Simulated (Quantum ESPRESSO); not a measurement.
## Run report: Ti2O, relaxation of cell and atoms (part 4 of 4)

Ti2O (P-3m1, 3 atoms in the cell); Kohn-Sham DFT of a periodic cell, PBEsol, GBRV 1.5 PBEsol, no spin polarisation (Quantum ESPRESSO 7.5); cutoff 707.5 eV, 10×10×6 k-mesh, fermi-dirac of 0.05 eV. The structure derives from an entry of the Crystallography Open Database.

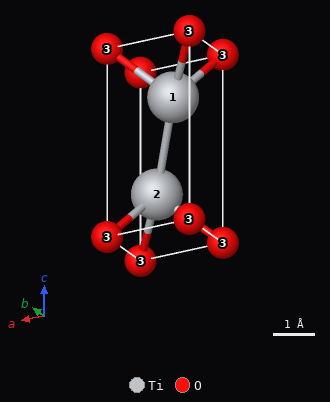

**Figure 1.** The structure as given in the input (ball-and-stick view of the cell of the calculation, seen at an oblique angle; atoms are numbered from 1 in the order of the input).

What the program printed, continued
```
   -38.7748 -38.7084 -15.7599 -15.5829 -15.3184 -15.2809 -15.0984 -15.0006
    -3.3722   9.1259  10.0859  10.2850  15.6206  16.2161  16.7841  18.8324
    19.8451  20.1041  20.5849  21.2688  21.5482  22.3241

          k =-0.2064 0.4766-0.2127 (  1360 PWs)   bands (ev):

   -38.7636 -38.7195 -15.7964 -15.6406 -15.3332 -15.2351 -15.0691 -14.9612
    -3.3722   9.1393  10.0672  10.2161  15.9698  16.4825  16.9524  18.1870
    19.6523  19.8179  20.7313  21.2750  21.6176  22.1873

     the Fermi energy is    17.7331 ev

!    total energy              =    -270.76941057 Ry
     estimated scf accuracy    <          1.7E-13 Ry
     smearing contrib. (-TS)   =      -0.00053689 Ry
     internal energy E=F+TS    =    -270.76887368 Ry

     The total energy is F=E-TS. E is the sum of the following terms:
     one-electron contribution =     -60.27810060 Ry
     hartree contribution      =      47.63134199 Ry
     xc contribution           =     -43.47222119 Ry
     ewald contribution        =    -214.64989388 Ry

     convergence has been achieved in  14 iterations

     negative rho (up, down):  9.179E-04 0.000E+00

     Forces acting on atoms (cartesian axes, Ry/au):

     atom    1 type  1   force =     0.00000000   -0.00000000   -0.00019261
     atom    2 type  1   force =    -0.00000000   -0.00000000    0.00019261
     atom    3 type  2   force =     0.00000000    0.00000000    0.00000000

     Total force =     0.000272     Total SCF correction =     0.000000

     Computing stress (Cartesian axis) and pressure

     negative rho (up, down):  9.179E-04 0.000E+00
          total   stress  (Ry/bohr**3)                   (kbar)     P=      299.81
   0.00203913  -0.00000000   0.00000000          299.97       -0.00        0.00
  -0.00000000   0.00203913   0.00000000           -0.00      299.97        0.00
   0.00000000   0.00000000   0.00203587            0.00        0.00      299.49

=------------------------------------------------------------------------------=
   JOB DONE.
=------------------------------------------------------------------------------=
```

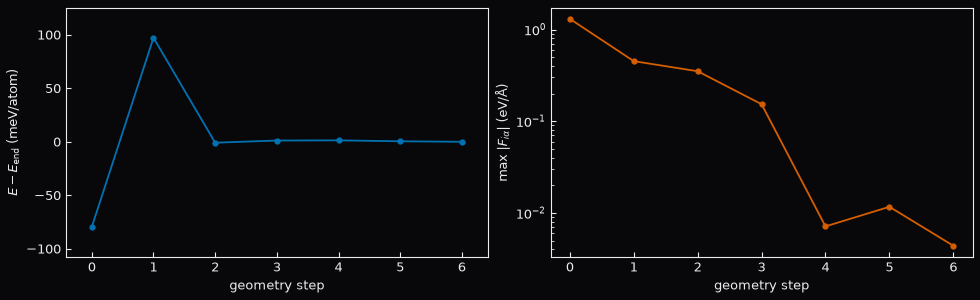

**Figure 2.** Progress of the relaxation, step by step (steps are counted from 0).

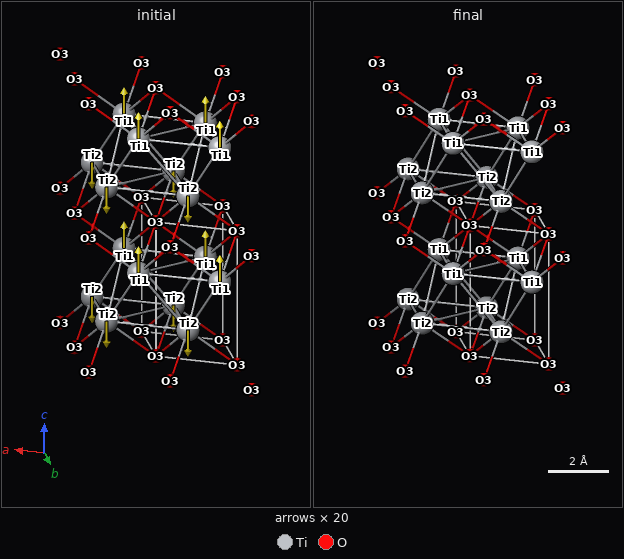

**Figure 3.** Before (left) and after (right) the relaxation, at one scale (ball-and-stick view of the cell of the calculation, repeated 2 × 2 × 2, seen at an oblique angle). The yellow arrows give the displacements (without the part carried along by the change of the cell), magnified 20 times. The largest moves relative to the cell, 0.050 Å, are those of Ti1 and Ti2. O stays in place. The drawn cell changes as follows: a = b 2.919 → 2.829 Å (−3.1 %), c 4.713 → 4.574 Å (−2.9 %); the volume changes by −8.8 %. Among the contacts that change: Ti1–O3 2.137 → 2.042 Å, Ti1–Ti1 2.919 → 2.829 Å. The space group stays P-3m1 (No. 164). Over 6 geometry steps the energy rises by 79.5 meV per atom. Largest force component: 1.3 eV/Å at the start, 0.0044 eV/Å at the end. (Atoms are counted from 1 in the order of the input.)

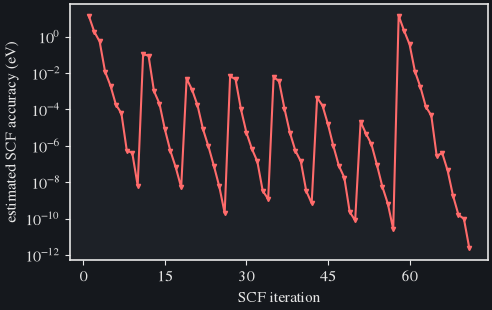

**Figure 4.** Convergence of the self-consistent field: estimated SCF accuracy against the iteration. The field takes 71 iterations in all.

The run was set up as follows.

Input
```
&CONTROL
  calculation = 'vc-relax'
  prefix = 'pwscf'
  outdir = './tmp'
  pseudo_dir = './pseudo'
  tprnfor = .true.
  tstress = .true.
  disk_io = 'low'
  nstep = 40
  forc_conv_thr = 0.0004
  etot_conv_thr = 1d-05
/
&SYSTEM
  ibrav = 0
  nat = 3
  ntyp = 2
  ecutwfc = 52
  ecutrho = 414
  nbnd = 22
  occupations = 'smearing'
  smearing = 'fd'
  degauss = 0.00367493
/
&ELECTRONS
  conv_thr = 6d-10
  electron_maxstep = 120
  mixing_beta = 0.5
/
&IONS
  ion_dynamics = 'bfgs'
/
&CELL
  cell_dynamics = 'bfgs'
  press = 300
  press_conv_thr = 0.3
/
ATOMIC_SPECIES
Ti    47.8670 ti_pbesol_v1.4.uspp.F.UPF
O     15.9990 o_pbesol_v1.2.uspp.F.UPF
CELL_PARAMETERS bohr
   5.5168664482    0.0000000000    0.0000000000
  -2.7584332241    4.7777464934    0.0000000000
   0.0000000000    0.0000000000    8.9062792254
ATOMIC_POSITIONS bohr
Ti    -0.0000000003    3.1851643291    6.4237429541
Ti     2.7584332244    1.5925821643    2.4825362713
O      0.0000000000    0.0000000000    0.0000000000
K_POINTS automatic
10 10 6 0 0 0
```

Command:
```bash
OMP_NUM_THREADS=1 mpirun -n 2 pw.x -nk 2 -in pw.in > pw.out
```

Summary

- outcome: converged
- space group (tolerance 0.01 Å): P-3m1 (164)
- electrons treated: 30
- free energy: −3684.0055 eV
- Fermi energy: 17.733 eV
- gap on the k-point mesh: none (metallic)
- pressure: 29.98 GPa
- final volume: 31.71 Å³
- largest force (length of the vector) at the end: 0.005 eV/Å
- final cell: a = 2.829 Å, b = 2.829 Å, c = 4.574 Å, α = 90.00°, β = 90.00°, γ = 120.00°
- hardware: 2 threads of Intel Xeon (Granite Rapids), 32 GiB of memory available, shared host
- wall time: 77 s (CPU time 2.6 min)
- peak memory: 0.3 GiB

Further notes kept with the run: SCF correction compared to forces is large. Notes on the run: negative rho. The cell is under a pressure of 30 GPa at this level, so it is not at its volume of zero pressure.
